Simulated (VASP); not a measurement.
**CuCl₂: 5 runs along one coordinate**

System: CuCl₂ (I4/mmm, 3 atoms in the cell).
Method: Kohn-Sham DFT of a periodic cell, PBE, VASP PAW PBE potentials, recommended, no spin polarisation (VASP 6.6.1).

The 5 runs differ only in the geometry, by an even scaling of the cell at fixed fractional positions. The structure derives from a Materials Project entry.

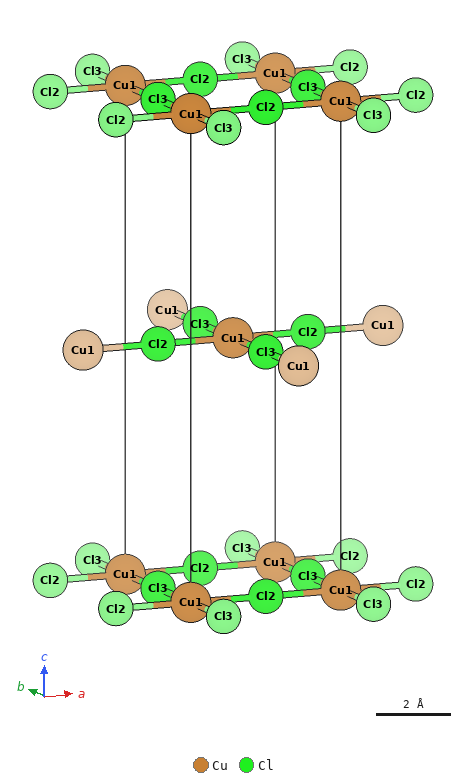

Figure 1. The structure of run 3 (ball-and-stick view of the cell 2 times as large as that of the calculation, set on its symmetry axes, seen slightly off an axis; neighbours outside the cell are drawn fainter; atoms are numbered from 1 in the order of the input).

### INCAR of run 3
```
  PREC = Accurate
  ENCUT = 520
  EDIFF = 1E-7
  ISMEAR = -1
  SIGMA = 0.05
  LREAL = False
  LASPH = True
  NELM = 80
  ALGO = Normal
  ISIF = 2
  LWAVE = False
  LCHARG = False
  GGA = PE
  NBANDS = 20
```

### KPOINTS of run 3
```
Automatic mesh
0
Gamma
  8 8 8
```

### POSCAR of run 3
```
CuCl2
1.0
   -2.2397252621      2.2397252621      6.8138619953
    2.2397252621     -2.2397252621      6.8138619953
    2.2397252621      2.2397252621     -6.8138619953
Cu Cl
1 2
Direct
    0.0000000000      0.0000000000      0.0000000000
    0.0000000000      0.5000000000      0.5000000000
    0.5000000000      0.0000000000      0.5000000000
```

Command:
```bash
cat potpaw_PBE.64/Cu/POTCAR potpaw_PBE.64/Cl/POTCAR > POTCAR
mpirun -np 1 vasp_std > vasp.out
```

Lattice vectors (Å) and fractional positions of run 3:
```
  -2.239725    2.239725    6.813862
   2.239725   -2.239725    6.813862
   2.239725    2.239725   -6.813862
Cu  0.000000  0.000000  0.000000
Cl  0.000000  0.500000  0.500000
Cl  0.500000  0.000000  0.500000
```

Run 2 has the same physical settings and fractional positions; its lattice vectors (Å) are:
```
  -2.224384    2.224384    6.767190
   2.224384   -2.224384    6.767190
   2.224384    2.224384   -6.767190
```

### Results, with one run withheld

```csv
run,volume per atom (Å³),"free energy per atom, from the lowest run given (meV)",pressure (GPa)
1,43.714,19.64,1.92
2,44.644,?,?
3,45.574,3.84,0.78
4,46.505,0.58,0.30
5,47.435,0.00,−0.13
```

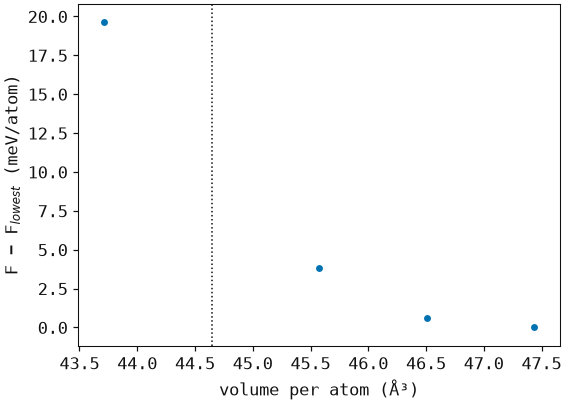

Figure 2. Free energy per atom of the runs given; the dotted line marks run 2.

Estimate the energy of run 2 from the others.

A quadratic polynomial in V^(−2/3) (the Birch–Murnaghan form), fitted to the 4 runs given, misses them by at most 0.01 meV per atom. With x = V^(−2/3) − 0.07815 Å⁻², it reads F = 2.9063 + 3856.1 x + 1.2389e+06 x² (meV per atom). At run 2 it gives 10.10 meV per atom, and the run itself gives 10.07. The slope of the fit gives a pressure −dF/dV of 1.35 GPa there, and the run prints 1.32 GPa. The fit has its minimum at 47.175 Å³ per atom, where V d²F/dV² gives 21.9 GPa. Cell shape and fractional positions are held, so this is the stiffness under even scaling; the relaxed bulk modulus wasn't computed and can be far lower in a crystal of layers, chains or molecules like this one.

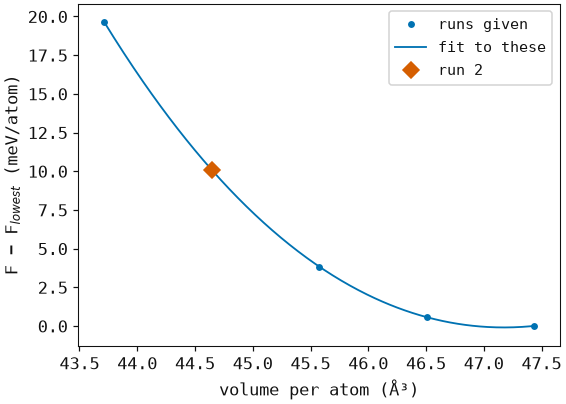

Figure 3. The fit and the withheld run.

### OSZICAR and lines of OUTCAR (run 2)
```
N       E                     dE             d eps       ncg     rms          rms(c)
DAV:   1     0.207520013981E+03    0.20752E+03   -0.98450E+03  2360   0.108E+03
DAV:   2     0.209164601590E+02   -0.18660E+03   -0.17244E+03  2608   0.250E+02
DAV:   3    -0.902359365884E+01   -0.29940E+02   -0.29309E+02  3096   0.108E+02
DAV:   4    -0.105435249961E+02   -0.15199E+01   -0.15131E+01  2988   0.285E+01
DAV:   5    -0.106112642588E+02   -0.67739E-01   -0.67713E-01  3448   0.557E+00    0.113E+01
DAV:   6    -0.998013178841E+01    0.63113E+00   -0.25565E+01  3036   0.110E+02    0.100E+01
DAV:   7    -0.829841512736E+01    0.16817E+01   -0.75070E+00  3112   0.796E+01    0.317E+00
DAV:   8    -0.832974419848E+01   -0.31329E-01   -0.82627E-01  2848   0.532E+00    0.132E+00
DAV:   9    -0.833128488712E+01   -0.15407E-02   -0.44614E-02  3008   0.199E+00    0.449E-01
DAV:  10    -0.833089021778E+01    0.39467E-03   -0.76932E-03  3192   0.212E+00    0.224E-01
DAV:  11    -0.833070558088E+01    0.18464E-03   -0.19544E-03  3400   0.132E+00    0.717E-02
DAV:  12    -0.833121199681E+01   -0.50642E-03   -0.20720E-03  2912   0.160E+00    0.189E-01
DAV:  13    -0.833068737429E+01    0.52462E-03   -0.19088E-03  2908   0.156E+00    0.402E-02
DAV:  14    -0.833068269542E+01    0.46789E-05   -0.20272E-04  3064   0.412E-01    0.299E-02
DAV:  15    -0.833067502513E+01    0.76703E-05   -0.36312E-05  3088   0.126E-01    0.133E-02
DAV:  16    -0.833067238302E+01    0.26421E-05   -0.10822E-05  3296   0.816E-02    0.182E-03
DAV:  17    -0.833067277361E+01   -0.39059E-06   -0.26033E-06  2748   0.113E-02    0.422E-03
DAV:  18    -0.833067293168E+01   -0.15807E-06   -0.17889E-07  2380   0.117E-02    0.240E-03
DAV:  19    -0.833067299685E+01   -0.65170E-07   -0.12341E-07  2288   0.126E-02
   1 F= -.83306730E+01 E0= -.83222574E+01  d E =-.168312E-01
[... from OUTCAR:]
  free energy    TOTEN  =        -8.33067300 eV
  energy without entropy =       -8.31384178  energy(sigma->0) =       -8.32225739
 E-fermi :  -2.8229     XC(G=0):  -5.4170     alpha+bet : -3.9947
  free  energy   TOTEN  =        -8.3306729969 eV
  energy  without entropy=       -8.3138417815  energy(sigma->0) =       -8.32225739
```

Notes: The run has no spin polarisation, so a magnetic state may lie lower.

Wall-clock times with 3 atoms in the input: PBE single point, 8.4 min; PBE equation of state (4 runs), 7.9 to 11 min each. They ran on one MPI rank of AMD EPYC 7R43 (Zen 3). Each time covers all that its run computed. The hosts were shared with other jobs, which can slow a run.
